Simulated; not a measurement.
TiPbO3

Input

```
crystal:
  lattice:
    - [3.921892618, 0.0, 0.0]
    - [0.0, 3.921892618, 0.0]
    - [0.0, 0.0, 4.1450091386]
  atoms:
    - { symbol: Ti, position: [0.5, 0.5, 0.5] }
    - { symbol: Pb, position: [0.0, 0.0, 0.0] }
    - { symbol: O, position: [0.5, 0.0, 0.5] }
    - { symbol: O, position: [0.5, 0.5, 0.0] }
    - { symbol: O, position: [0.0, 0.5, 0.5] }
basis:
  ecutwfc: 420
kpoints:
  mp_grid: { grid: [8, 8, 8] }
hamiltonian:
  xc: pbe
scf:
  occupations: { method: gaussian, width: 0.02 }
output:
  forces: true
  stress: true
  eigenvalues: true
  write_density: true
  write_potential: true
  elf: true
  volumetric_format: npy
relax:
  adjacent_minimum: "off"
  f_tol: 0.008
  max_steps: 40
  cell: { stress_tol: 0.015, fix: [c, angles] }
```

Launched as:

```sh
dft run input.yaml --threads 1 --pin off --max-ram 2560MiB --backend cpu --events-out ev --progress --plain --runs-dir out
```

Below, planes, directions and counts refer to the conventional cell (a = 3.92 Å, b = 3.92 Å, c = 4.15 Å, α = 90.00°, β = 90.00°, γ = 90.00°).

The fields are those of the relaxed geometry.

Space group P4/mmm; a structure from a database of computed crystals, not necessarily the ambient phase; changed on purpose from its base cell (uniaxial strain along c, a, b and atoms relaxed: +4.5 %); computed pressure about −3 GPa in this cell; computed without spin polarisation.

Theory: DFT PBE, scalar-relativistic, plane waves, PAW.

In a PAW calculation such maps are meaningful between the atoms, not at the nuclei.

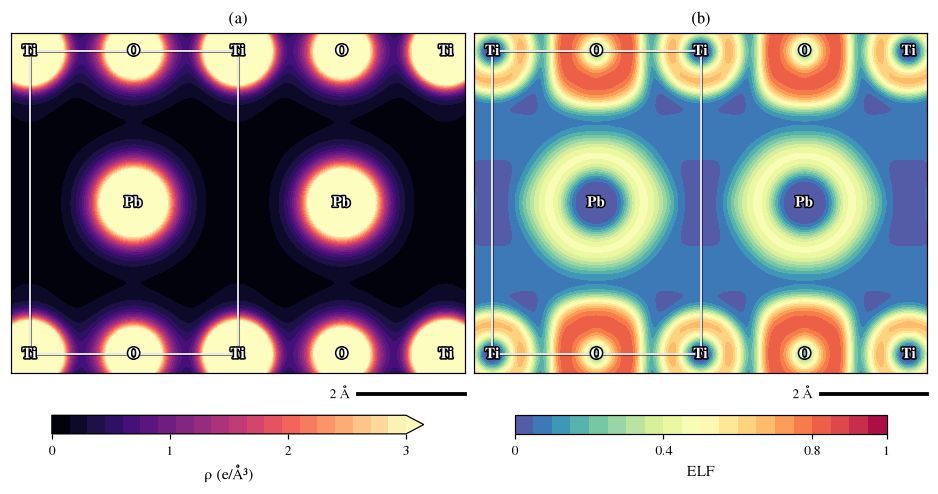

Figure 1. (a) valence charge density (pseudo); (b) electron localisation function on the (101̄) plane of the conventional cell.

What do the fields say about this system?

Answer. The section cuts through Ti, Pb and O sites.
Ti–O (1.96 Å): ρ at the midpoint is about 0.7 e/Å³; the ELF peaks at about 0.85 in the valence shell of O, 0.6 Å from its nucleus, and is about 0.20 at the midpoint; no shared electron pair shows on this line.
Pb–O (2.85 Å): ρ at the midpoint is about 0.16 e/Å³; the ELF is about 0.10 at the midpoint: no shared electron pair shows on this line.
Between the atoms the lowest density in this plane is 0.04 e/Å³.
The features right at Ti lie inside the PAW spheres, where the map follows smoothed inner orbitals and isn't to be read closely.

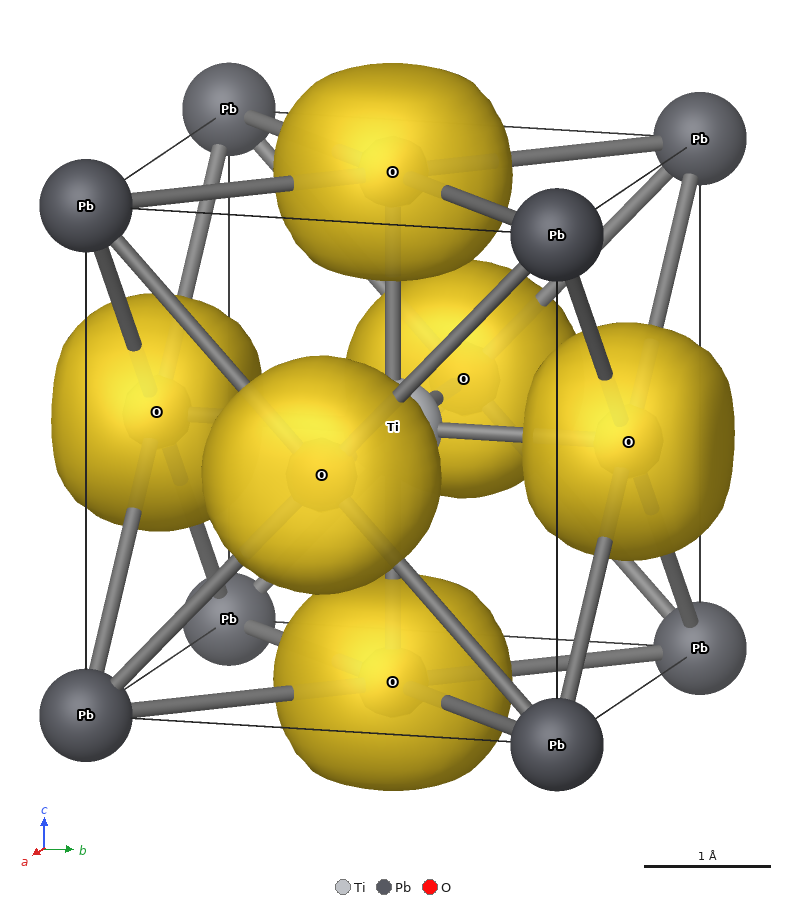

Figure 2. Isosurface of the ELF at 0.6 (yellow), seen slightly off an axis. Core shells and regions of very low density are left out. Sticks mark near contacts.

Describe the localisation domains.

Answer. The surface consists of three regions wrapped around O (the valence shell of each), counted in one cell of 5 atoms. Regions shared between cells count once.


 Pb–O (2.77 Å): the ELF is about 0.10 at the midpoint: no localised pair shows between them.

Does the calculation make it a metal, or give it a gap?

Answer. It is gapped, with a Kohn–Sham gap of 1.5 eV on the k-point mesh (the band edges may lie off the mesh, which would make the gap smaller).

Run time: the PBE cell relaxation behind this (5 atoms in its input) took 16 s of wall time on one thread of Intel Xeon 6975P-C (Granite Rapids), with a peak memory of 0.48 GiB. The host was shared, and the program was a development build.
